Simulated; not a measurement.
MoS2: several calculations on one system

Part 1: Relaxation

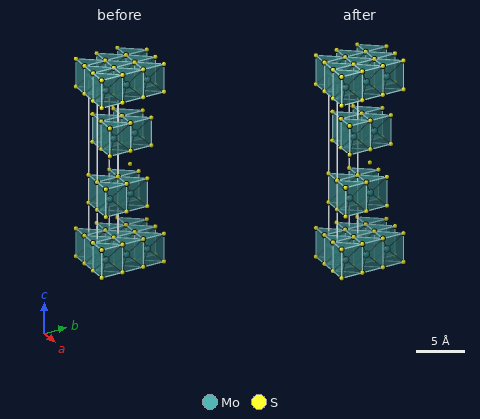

The structure of a crystal of MoS$_{2}$ (set up in R3m) (coarse preliminary run) before (left) and after (right) a relaxation, at one scale.

A polyhedral model of the conventional cell (3 times the calculation's cell), repeated 2 × 2 × 1 with one cell outlined, seen slightly off an axis. Lengths and directions refer to the drawn axes.

Method: DFT PBEsol, scalar-relativistic, plane waves, PAW. (plane-wave cutoff 420 eV; k-point mesh 6 × 6 × 6; occupations gaussian; smearing width 0.1 eV; no spin polarisation; cell and atoms relaxed; force threshold 0.05 eV/Å; at most 80 steps)

> Summarise the run.

The largest moves relative to the cell, 0.031 Å, are those of S atoms. Mo stays in place. The volume changes by +0.4 %, with a = b 3.163 → 3.143 Å (−0.6 %), c 18.370 → 18.681 Å (+1.7 %). Near-neighbour distances that change, for instance: Mo–S 2.365 → 2.392 Å. Among the angles between lasting bonds that change: S–Mo–S 78.9° → 81.3°. The space group stays R3m (No. 160). Over 2 accepted moves (4 points after the start) the energy falls by 17.9 meV per atom. Largest force component: 1 eV/Å at the start, 0.01 eV/Å at the end. Pressure: 4.24 GPa at the start and 0.02 GPa at the end. The line search rejected the trial step at point 1 of the run, counted from 0. At 1 point the geometry stayed and the basis and grid were re-selected for the new cell (energy shift of less than 0.05 meV per atom at most each time).

Part 2: Relaxation

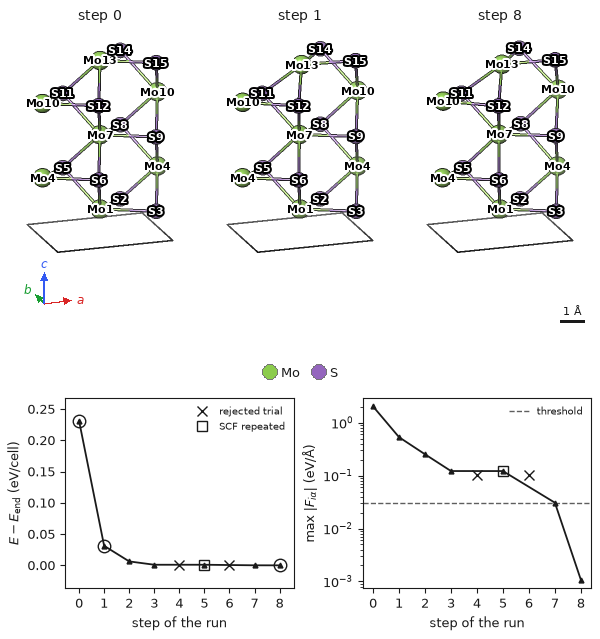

Frames of a constrained relaxation of a slab of composition MoS2 (cut from the R3m phase), marked on the history of the run. The picture is a ball-and-stick view of the cell of the calculation, outlined in the plane, without the vacuum (origin shifted), seen slightly off an axis.

Case: clean slab, lower half held. The slab is the (1 1 0) face of MoS2. 6 atoms are held fixed.

These are results of DFT PBE+D3(BJ), scalar-relativistic, plane waves, PAW, not measurements. (plane-wave cutoff 420 eV; k-point mesh 5 × 5 × 1; occupations gaussian; smearing width 0.05 eV; no spin polarisation; dipole correction; atoms relaxed in a fixed cell; force threshold 0.03 eV/Å; at most 70 steps)

What happens along the run?

The energy falls by 0.231 eV per cell of the calculation in 5 accepted moves (8 points after the start). Largest force component left free by the constraints: 2 eV/Å at the start, 0.0011 eV/Å at the end. The line search rejected the trial steps at points 4, 6 of the run, counted from 0. 1 step only repeated the SCF at the same geometry. Mo13 moves most: 0.19 Å at 28° to the normal (−c side). By element the largest moves are Mo 0.19 Å, S 0.13 Å. The cell stays as it was. Near-neighbour distances that change, for instance: Mo7–Mo13 3.153 → 2.965 Å, Mo10–Mo13 3.153 → 2.979 Å, Mo13–S14 2.399 → 2.295 Å, Mo10–Mo13 (another image) 3.153 → 3.079 Å. Among the angles between lasting bonds that change: S11–Mo13–S15 135.4° → 147.9°, Mo7–S12–Mo13 82.1° → 76.7°, S12–Mo13–S15 82.1° → 86.9°. The run took 6.5 min on 2 threads of Arm Neoverse V2 (shared host), peak memory 1.4 GiB. Energy changes below include the shifts from bases selected anew. From step 0 to 1: Mo13 moves most (0.19 Å), energy −0.200 eV per cell of the calculation. From step 1 to 8: Mo10 moves most (0.06 Å), energy −31.2 meV per cell of the calculation.

Part 3: A change

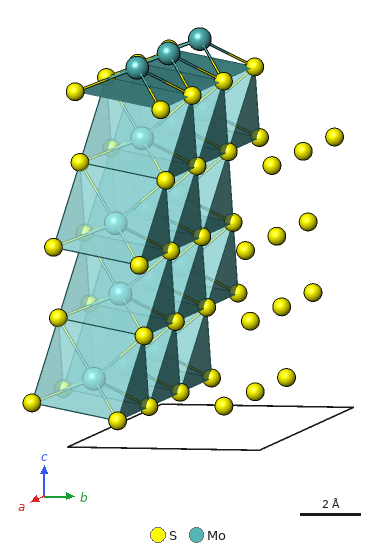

This is a (1 0 1) slab of MoS$_{2}$ as cut from the relaxed bulk. A polyhedral model of the 3 × 1 repeat of the cell, outlined in the plane, without the vacuum, seen slightly off an axis.

These are results of an electronic-structure code, DFT PBEsol, scalar-relativistic, plane waves, PAW, not measurements. Set-up: plane-wave cutoff 420 eV; occupations gaussian; no spin polarisation. The k-mesh is chosen for each cell (12×12×12, 9×4×1). Smearing widths differ between the runs.

Change: The atoms of the slab are relaxed at the bulk's in-plane cell.

The input:
```yaml
crystal:
  lattice:
    - [3.1431208318, 0.0, 0.0]
    - [-1.5715604159, 6.3484649833, 0.0]
    - [0.0, 0.0, 26.8970708865]
  atoms:
    - { symbol: S, position: [0.1419093217, 0.2838186435, 0.2788407716] }
    - { symbol: S, position: [0.8989910954, 0.7979821907, 0.2953998876] }
    - { symbol: Mo, position: [0.5306428742, 0.0612857485, 0.3205092465] }
    - { symbol: S, position: [0.6725497415, 0.3450994829, 0.3790032671] }
    - { symbol: S, position: [0.4296315151, 0.8592630302, 0.3955623831] }
    - { symbol: Mo, position: [0.061283294, 0.1225665879, 0.420671742] }
    - { symbol: S, position: [0.2031901612, 0.4063803224, 0.4791657626] }
    - { symbol: S, position: [0.9602719348, 0.9205438696, 0.4957248786] }
    - { symbol: Mo, position: [0.5919237137, 0.1838474274, 0.5208342374] }
    - { symbol: S, position: [0.7338305809, 0.4676611618, 0.579328258] }
    - { symbol: S, position: [0.4909123545, 0.9818247091, 0.595887374] }
    - { symbol: Mo, position: [0.1225641334, 0.2451282668, 0.6209967329] }
    - { symbol: S, position: [0.2644710006, 0.5289420013, 0.6794907535] }
    - { symbol: S, position: [0.0215527743, 0.0431055485, 0.6960498695] }
    - { symbol: Mo, position: [0.6532045531, 0.3064091063, 0.7211592284] }
basis:
  ecutwfc: 420
kpoints:
  mp_grid: { grid: [9, 4, 1] }
hamiltonian:
  xc: pbesol
scf:
  occupations: { method: gaussian, width: 0.05 }
output:
  forces: true
  eigenvalues: true
  write_density: true
  write_potential: true
  elf: true
  volumetric_format: npy
relax:
  adjacent_minimum: "off"
  f_tol: 0.02
  max_steps: 60
efield:
  axis: 3
  dipole_correction: true
  ramp_width: 0.04
```

Run as
```bash
dft run input.yaml --threads 2 --pin off --max-ram 5120MiB --backend cpu --events-out ev --progress --plain --runs-dir out
```

What is the effect?

Answer. The surface energy (mean of the two faces) falls from 2.03 to 1.96 J/m². The top spacing, between the Mo and S planes, goes from 0.68 to 0.53 Å (−21.5 %), the bottom one (S to S) from 0.45 to 0.28 Å (−36.4 %). The cell stays as it was. The largest move relative to the structure's centre is that of S2, 0.18 Å at 41° to the normal (−c side). Largest moves by element: S 0.18 Å, Mo 0.09 Å. Near-neighbour distances before and after: Mo–S 2.392 → 2.348 to 2.423 Å.

Drawn alike, the variant:

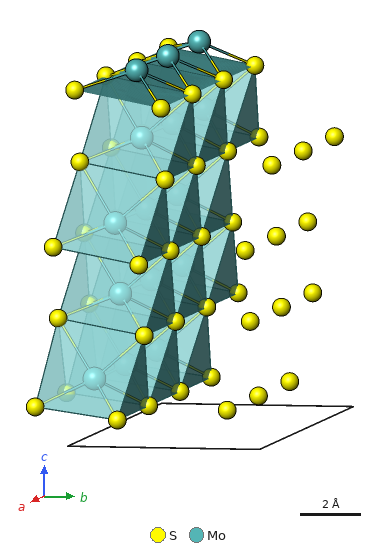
